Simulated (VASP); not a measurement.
Geometry relaxation of MnIn$_{11}$As$_{12}$ (part 8 of 8)

The same run, continued: MnIn$_{11}$As$_{12}$ (defect cell, 24 atoms in the cell); Kohn-Sham DFT of a periodic cell, PBEsol, DFT+U, VASP PAW PBE potentials, recommended, spin-polarised (VASP 6.6.1); cutoff 350 eV, 2×2×2 k-mesh, Gaussian smearing of 0.03 eV, collinear spins. The structure derives from an entry of the Crystallography Open Database. It belongs to a series of runs on one base structure; here: atoms moved at random by about 0.05 A.

Geometry of the input (Å; fractional positions):
```
0.0000  9.0870  9.0870
6.0580  0.0000  6.0580
6.0580  6.0580  0.0000
Mn 0.0022  0.0012  -0.0022
In -0.0025  -0.0005  0.4979
In 0.0032  0.4969  -0.0005
In 0.0003  0.5012  0.4974
In 0.3382  -0.0055  -0.0045
In 0.3369  -0.0032  0.4938
In 0.3367  0.5034  -0.0053
In 0.3337  0.4941  0.5040
In 0.6661  0.0091  -0.0009
In 0.6627  0.0026  0.5034
In 0.6677  0.4999  0.0008
In 0.6643  0.4991  0.5020
As 0.0824  0.1205  0.1314
As 0.0859  0.1260  0.6265
As 0.0882  0.6262  0.1213
As 0.0803  0.6290  0.6228
As 0.4122  0.1300  0.1218
As 0.4164  0.1308  0.6247
As 0.4166  0.6226  0.1281
As 0.4225  0.6185  0.6213
As 0.7499  0.1212  0.1326
As 0.7563  0.1195  0.6254
As 0.7498  0.6226  0.1270
As 0.7507  0.6306  0.6217
```

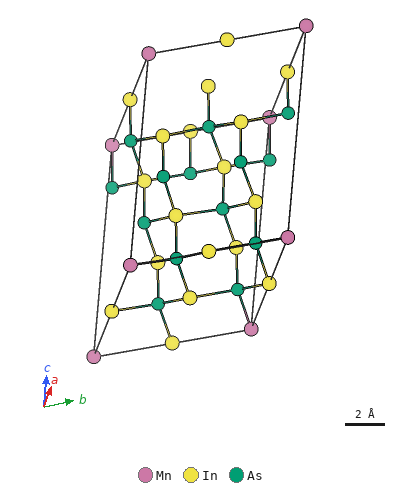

*The structure as given in the input (ball-and-stick view of the reduced cell, seen at an oblique angle).*

## Key numbers

| quantity | value |
| --- | --- |
| outcome | converged |
| electrons treated | 216 |
| free energy | −104.9442 eV |
| Fermi energy | 4.042 eV |
| gap on the k-point mesh | none (metallic) |
| net moment of the cell (fixed by the input) | 4.00 μB |
| pressure | 0.09 GPa |
| final volume | 666.97 Å³ |
| largest force (length of the vector) at the end | 0.027 eV/Å |
| hardware | 1 thread of AMD EPYC (Zen 5), 450 GiB of memory available, shared host |
| wall time | 1.9 h |
| peak memory | 0.99 GiB |
